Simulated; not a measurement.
# Run report: WN2, single-point calculation

WN2 (R-3m, 3 atoms in the cell), computed with DFT, PBE, plane waves, PAW.

The structure derives from an entry of the Crystallography Open Database. The run did not end well.

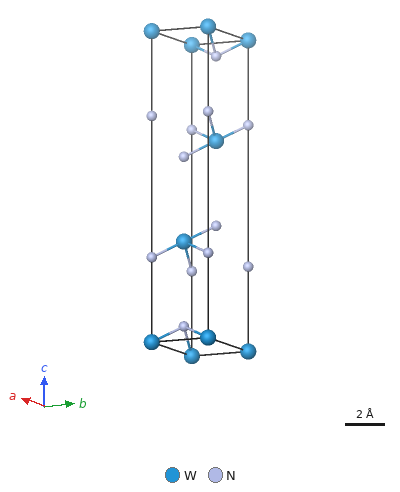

Figure 1. The structure (ball-and-stick view of the cell 3 times as large as that of the calculation, set on its symmetry axes, seen at an oblique angle). Near neighbours in the crystal (not all of them lie inside the picture): W has 6 N at 2.03 Å; N has 3 W at 2.03 Å.

### Outcome

- outcome: stopped at the time limit
- space group (tolerance 0.01 Å): R-3m (166)
- hardware: 4 threads of Arm Neoverse V1, 24 GiB of memory available, shared host
- wall time: 54 s (CPU time 3.5 min)
- peak memory: 2.6 GiB

### Diagnosis

Settings chosen away from the usual ones: scf.mixing.preconditioner set to local_kerker; crystal.symmetry set to {"detect": false}; scf.algorithm set to direct_min. The run was cut off by its time limit, so the output is incomplete.

### Input file
```yaml
crystal:
  lattice:
    - [1.5089019656, 0.871164956, 5.7177187278]
    - [-1.5089019656, 0.871164956, 5.7177187278]
    - [0.0, -1.742329912, 5.7177187278]
  atoms:
    - { symbol: W, position: [0.0, 0.0, 0.0] }
    - { symbol: "N", position: [0.272718726, 0.272718726, 0.272718726] }
    - { symbol: "N", position: [0.727281274, 0.727281274, 0.727281274] }
  symmetry: { detect: false }
basis:
  ecutwfc: 420
kpoints:
  mp_grid: { grid: [15, 15, 15] }
hamiltonian:
  xc: pbe
scf:
  occupations: { method: gaussian, width: 0.02 }
  mixing: { preconditioner: local_kerker }
  algorithm: direct_min
output:
  forces: true
  eigenvalues: true
  stress: true
```

Launched with:
```bash
dft run input.yaml --threads 4 --pin off --max-ram 10240MiB --backend cpu --events-out ev --progress --plain --runs-dir out
```

### The program's output
```
basis.fft_grid_basis auto: the FFT boxes are laid along the combinations [[1, 0, -1], [0, 1, -1], [0, 0, 1]] of the cell's own vectors, 3.018, 3.018 and 5.977 Å long. The dense box has 24×24×40 points. Along the cell's own vectors, as sized, it would have 40×40×40, 2.78 times as many. Of the 12 symmetry operations that the crystal satisfies within crystal.symmetry.tolerance (time reversal apart; of a slab, those that keep its plane) the dense box along the cell's own vectors carries 12, and the one as laid loses 8 of those. basis.fft_grid_basis: typed keeps the cell's own vectors: state it where this run's energies or levels are differenced outside the engine with another run's, or held beside a run that keeps those vectors.
Engine: dft, aarch64-unknown-linux-gnu
Pseudopotentials: kind: paw
Pseudopotential: W, paw, valence charge 14, recommended cutoff 420 eV (normal), W.paw
Pseudopotential: N, paw, valence charge 5, recommended cutoff 420 eV (normal), N.paw
Functional definition: PBE
  parameter kappa = 0.804
  parameter beta = 0.06672455060314922
  exchange = pbe_x(kappa = kappa, mu = beta*pi^2/3)
  correlation = pbe_c(beta = beta)
Crystal: 3 atoms, lattice volume = 45.096 Å³
Basis set: ecut = 420 eV, 847 PW (Γ), FFT grids on a1−a3, a2−a3, a3, exchange–correlation on 48×48×80 points (8 copies of the dense FFT grid, shifted against one another)
Bands: 16, of which v1, the nominal top of the filled ones, is band 12 counted from 1 (11 counted from 0)
Symmetry: 1 space group operations
k-points: 1688 of 3375 (time reversal used)
Non-local potential: W, projectors of the file, l = 0: 3, l = 1: 2, l = 2: 2, l = 3: 1
Non-local potential: N, projectors of the file, l = 0: 2, l = 1: 2, l = 2: 1
PAW form: soft (Blöchl's): semilocal exchange-correlation on the pseudo side does not see the compensation charge
PAW one-centre angular grid: W, 590 points (default); XC on 64 Gauss nodes
PAW one-centre angular grid: N, 110 points (default); XC on 64 Gauss nodes
Initial density: superposition of atomic densities (neutral atoms: chi_scale 0, normalization atom), corrected by the library's trained network
Initial wavefunctions: pseudopotential atomic-orbital guess
Functional: x = pbe(κ = 0.804, μ = 0.2195149727645171), c = pbe(β = 0.06672455060314922)
SCF iter   1: F=—  HF=-11152.447335 eV  |F-HF|=—  |Δ(HF+E_count)|=         —  Δρ=8.06e-3  dr2=2.89e-2  ethr=1.77e-3  ⟨swp⟩=5.8  Hψ=110776  notcnv=0
SCF iter   2: F=—  HF=-11152.444708 eV  |F-HF|=—  |Δ(HF+E_count)|=   2.63e-3  Δρ=4.05e-3  dr2=1.12e-2  ethr=1.20e-4  ⟨swp⟩=4.2  Hψ=74483  notcnv=0  defer=978
iter 3 solved again at ethr=1.32e-6 eV; its pass at ethr=4.65e-5 eV (dr2=3.17e-4 eV) is discarded
SCF iter   3: F=—  HF=-11152.440632 eV  |F-HF|=—  |Δ(HF+E_count)|=   4.08e-3  Δρ=1.10e-3  dr2=4.20e-4  ethr=1.32e-6  ⟨swp⟩=4.0  Hψ=120266  notcnv=0  defer=258
eigensolver tolerance schedule calibrated: the retry pair's looser diagonalisation under-reported the residual by θ = 0.24 (0.16/decade); ethr = c·dr2/N_el runs at the constant in force after the calibration composes with the one it found (an armed cap, an earlier calibration), c = 4.0e-2
SCF iter   4: F=—  HF=-11152.440511 eV  |F-HF|=—  |Δ(HF+E_count)|=   1.20e-4  Δρ=5.85e-5  dr2=1.13e-6  ethr=7.00e-7  ⟨swp⟩=2.1  Hψ=48597  notcnv=0  defer=108
SCF iter   5: F=—  HF=-11152.440511 eV  |F-HF|=—  |Δ(HF+E_count)|=   1.52e-7  Δρ=1.59e-5  dr2=9.23e-8  ethr=1.89e-9  ⟨swp⟩=4.0  Hψ=71957  notcnv=0  defer=81
```

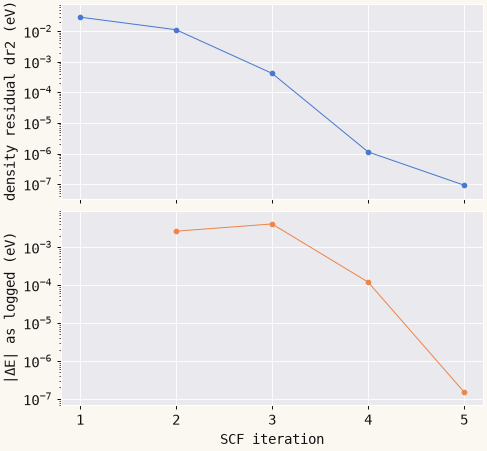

Figure 2. Convergence of the self-consistent field: density residual dr2 and size of the energy change against the SCF iteration. The run ended after 5 iterations.

```
Error: SIGTERM received: cancelled by the caller after 5 completed SCF iterations
```
